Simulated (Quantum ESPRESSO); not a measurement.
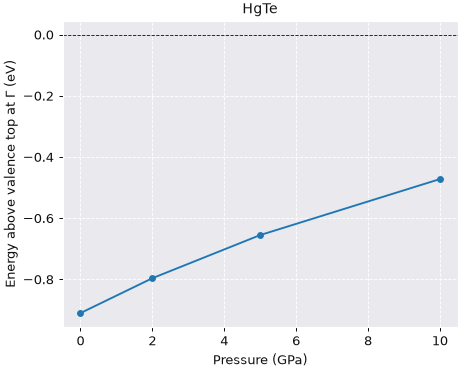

Lowest conduction level at Γ, counted from the valence-band top at Γ. A negative value at Γ means that the s-like level, then filled, lies under the p-like triplet: the bands are inverted and there is no gap.

System: zincblende HgTe, space group F-43m (No. 216), 2 atoms in the primitive cell. Cell and atoms are relaxed at each pressure; at 0 GPa, cubic a = 6.655 Å. Quantum ESPRESSO 7.5; PBE, SSSP 1.3 efficiency PBE, no spin polarisation, no spin-orbit coupling, 7×7×7 k mesh, 939 eV cutoff, Fermi-Dirac smearing of 0.05 eV.

> How does this level move from 0 GPa to 10 GPa?

Γ rises by 0.44 eV.

> What is the pressure coefficient?

A straight line through the points has a slope of +43 at Γ (meV per GPa).

The values:
```csv
pressure,Γ (eV),volume (Å³/atom)
0 GPa,−0.91,36.84
2 GPa,−0.80,35.03
5 GPa,−0.65,33.07
10 GPa,−0.47,30.78
```

Spin-orbit coupling is left out, which matters for Hg and Te.

Cost: 4 timed runs behind this (PBE cell relaxation; inputs of 2 atoms) took 2.6 to 4.5 min of wall time each, on one thread of Arm Neoverse V1. Launch command: `OMP_NUM_THREADS=1 pw.x -in pw.in > pw.out`. The hosts were shared with other jobs.
